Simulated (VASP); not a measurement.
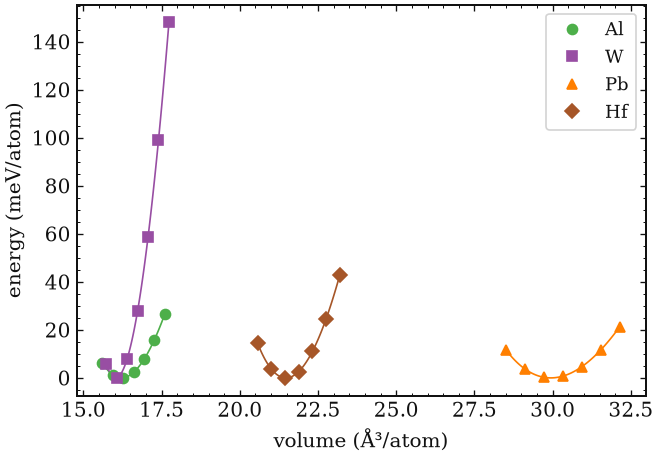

Energy against volume, with one curve for each element, for Al, Hf, Pb and W (all in space group Fm-3m (No. 225)).

Settings that differ: Al: k mesh 11×11×11; W: k mesh 11×11×11; Pb: k mesh 9×9×9; Hf: k mesh 10×10×10.

The fitted equilibrium volumes, smallest first, are W 16.032, Al 16.216, Hf 21.474, Pb 29.942 Å³/atom. The fitted bulk moduli, smallest first, are Pb 49.0, Al 83.5, Hf 112.9, W 315.4 GPa.

Computed with VASP 6.6.1: plane-wave DFT, no spin polarisation; energies at scaled volumes of the given cell, shape and fractions fixed, counted from the fit's minimum, third-order Birch-Murnaghan fit. Level: PBEsol.

```tsv
setting	value
occupations	Fermi–Dirac
smearing width	0.05 eV
potentials	VASP PAW PBE potentials, recommended
wave cutoff	520 eV
```

Caveats: spin-orbit coupling left out, heavy elements (Pb).

One of the inputs:
```
ALGO     = Normal         # electronic algorithm
EDIFF    = 1E-7           # SCF threshold, eV
ENCUT    = 520            # plane-wave cutoff, eV
GGA      = PS             # functional
ISIF     = 2              # what is computed and relaxed
ISMEAR   = -1             # smearing method
LASPH    = True           # aspherical terms in the spheres
LCHARG   = True           # write CHGCAR
LELF     = True           # ELF
LREAL    = False          # projectors in reciprocal space
LVHAR    = True         
LWAVE    = False          # write WAVECAR
NBANDS   = 13             # bands
NELM     = 80             # most SCF steps
PREC     = Accurate       # precision mode
SIGMA    = 0.05           # smearing width, eV
```

Run as:
```bash
cat potpaw_PBE.64/Pb_d/POTCAR > POTCAR
mpirun -np 1 vasp_std > vasp.out
```

Wall time of the runs: PBEsol single point (4 runs), 11 to 17 s each; PBEsol equation of state (26 runs), 8.9 s to 1.8 min each. They ran on one MPI rank of various AMD EPYC and Intel Xeon processors. The times give a sense of scale, and aren't a controlled comparison. The hosts were shared with other jobs, which can slow a run.
